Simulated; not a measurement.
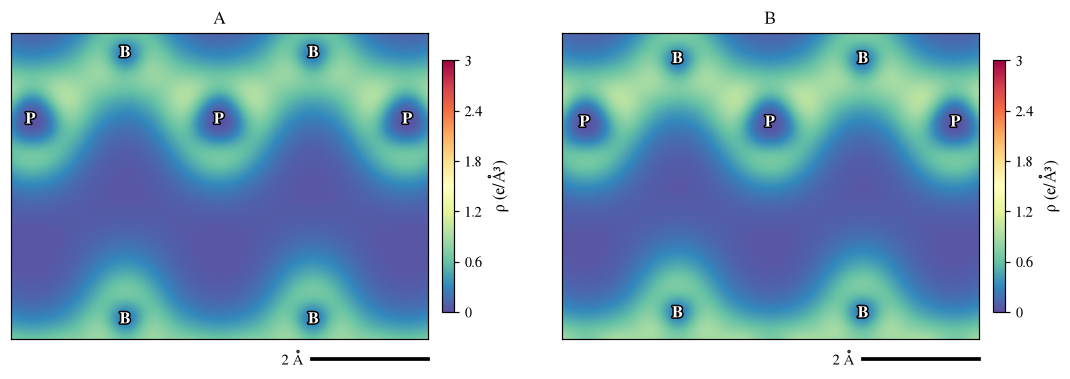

BP. The valence electron density of two cells that differ in size and shape, on the (011̄) plane of each (indices in the axes of the calculation cell), at one length scale and on one colour scale; one has 11.3 and the other 12.2 Å³ an atom.

Computed with DFT PBEsol, scalar-relativistic, plane waves, PAW.

The larger cell:

```
B P
1.0
     0.00000    2.30428    2.30428
     2.30428    0.00000    2.30428
     2.30428    2.30428    0.00000
B P
1 1
Direct
  0.00000 0.00000 0.00000
  0.75000 0.75000 0.75000
```

The smaller cell: a = 3.210 Å, b = 3.112 Å, c = 3.210 Å, α = 61.01°, β = 57.99°, γ = 61.01°.

### Which panel shows the smaller cell, and what does the compression change?

Panel B is the smaller cell, by 8 % in volume. From the larger cell to the smaller, the shortest B–P contact goes from 2.00 to 1.95 Å, and the density at its midpoint from 0.85 to 0.91 e/Å³; the pressure goes from −9 to 3.5 GPa; the Kohn–Sham gap goes from 1.2 eV to 0.63 eV.

Of two timed runs behind this (PBEsol single point; inputs of 2 atoms), the shorter took 2.3 s of wall time and the longer 4.5 s, on one thread of Arm Neoverse V2. The hosts were shared, so the times are rough. The program was a development build.
